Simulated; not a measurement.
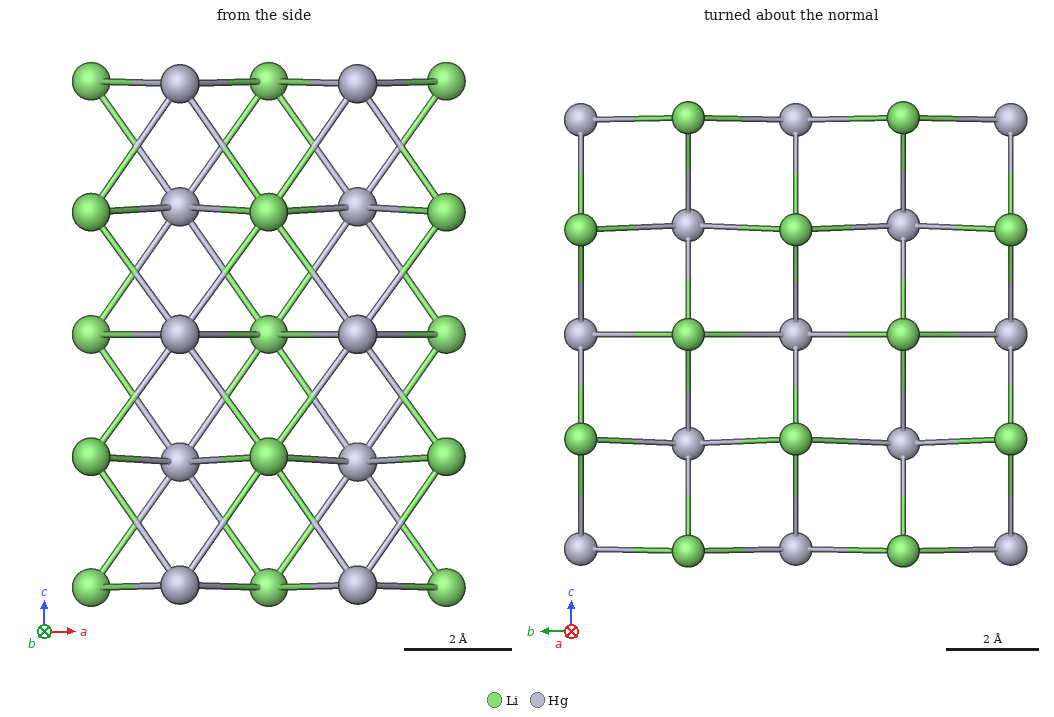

A ball-and-stick picture of a periodic slab, seen from the side and turned about the normal. The surface normal points up in side views; the vacuum is left out. 2×2 cells are drawn in the plane, with atoms at the edges repeated.

The cell holds 5 Li, 5 Hg. The slab was cut from bulk LiHg (Pm-3m).

Q: Which elements lie outermost on each side?

A: The top face ends in Hg and Li, the bottom face in Hg and Li. The two faces are alike.

Q: Read the thickness off the scale bar.

A: About 10 Å from the lowest to the highest atom.

Q: What is the order of the atomic planes, starting from the top?

A: Five planes: LiHg / LiHg / LiHg / LiHg / LiHg.

Q: Which (hkl) is this?

A: (1 1 0).

Theory: DFT PBE, scalar-relativistic, plane waves, PAW. Numerical settings: a cutoff energy of 420 eV, Brillouin-zone sampling on a 10×8×1 mesh, Gaussian smearing of 0.1 eV, no spin polarisation.

Q: Work functions?

A: 3.70 eV on both faces.

Its origin is a structure as deposited in the Crystallography Open Database, from which, or from its relaxed cell, a slab was cut. The atoms were relaxed in a fixed cell with the program, DFT PBE, scalar-relativistic, plane waves, PAW.

The PBE relaxation behind this (10 atoms in its input) took 89 s of wall time on 2 threads of Arm Neoverse V2, with a peak memory of 0.95 GiB. Command: `dft run input.yaml --threads 2 --pin off --max-ram 5632MiB --backend cpu --events-out ev --progress --plain --runs-dir out`. The host was shared with other jobs. The program was a development build.
